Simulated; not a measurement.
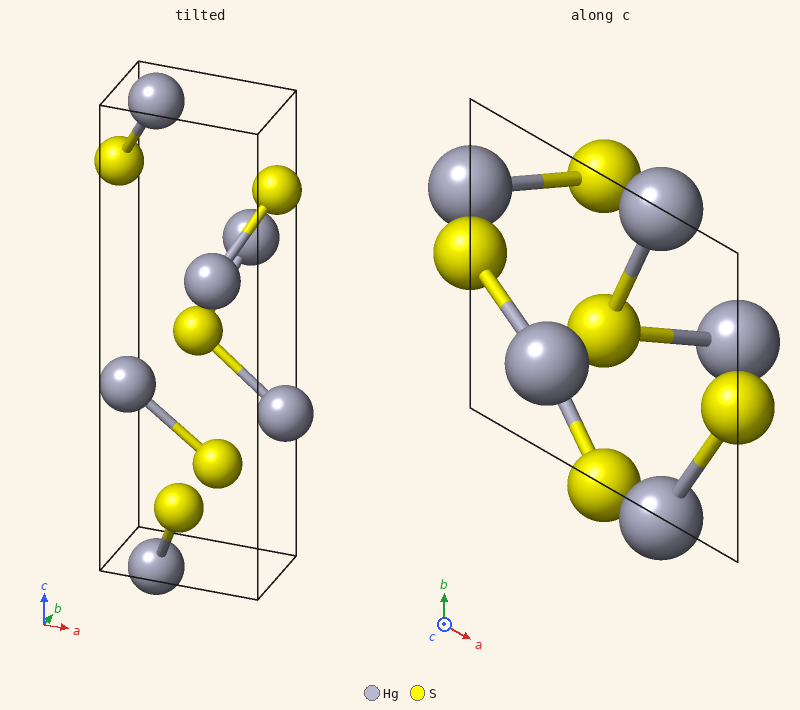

The figure gives a ball-and-stick picture of the atoms, viewed slightly off an axis and along the c axis. Thin lines show the conventional unit cell, with boundary atoms drawn in all their periodic places.

HgS, space group P3_221 (No. 154), a = 4.127 Å, b = 4.127 Å, c = 9.456 Å, α = 90.00°, β = 90.00°, γ = 120.00°. It derives from a structure based on an entry of the Crystallography Open Database. The cell was then strained or its atoms displaced on purpose. A calculation with the program used it as input.

This one geometry was computed with an electronic-structure code (DFT, plane waves, PAW) at three levels of theory: PBE, HSE06 and r2SCAN.

### Which level gives the highest pressure at this volume, and what does that say about its equilibrium volume?

Highest: PBE (3.7 GPa), which points to the largest equilibrium volume. Lowest, with the smallest volume: HSE06 (1.9 GPa) and r2SCAN (1.9 GPa). Levels within 0.5 GPa of each other can't be told apart.

### How does the band gap change with the level of theory?

PBE: a gap of 1.29 eV, indirect; r2SCAN: a gap of 1.57 eV, indirect; HSE06: a gap of 2.10 eV, indirect.

### Collect the results in a table.

| level | cutoff (eV) | k-mesh of the run's cell | gap (eV) | pressure (GPa) |
| --- | --- | --- | --- | --- |
| PBE | 420 | 12×12×4 | 1.29 | 3.7 |
| HSE06 | 420 | 6×6×2 | 2.10 | 1.9 |
| r2SCAN | 500 | 12×12×4 | 1.57 | 1.9 |

Gaps are taken on the k-mesh, the band path or extra points of each run.

Wall-clock times with 6 atoms in the input: PBE single point, 20 s; r2SCAN single point, 35 s; HSE06 single point, 4.9 min. They ran on 4 threads of Intel Xeon at 2.5 GHz (Skylake/Cascade Lake). Launch command: `dft run input.yaml --threads 4 --pin off --max-ram 4608MiB --backend cpu --events-out ev --progress --plain --runs-dir out`. The times give a sense of scale, and aren't a controlled comparison. The hosts were shared, and the program was a development build.
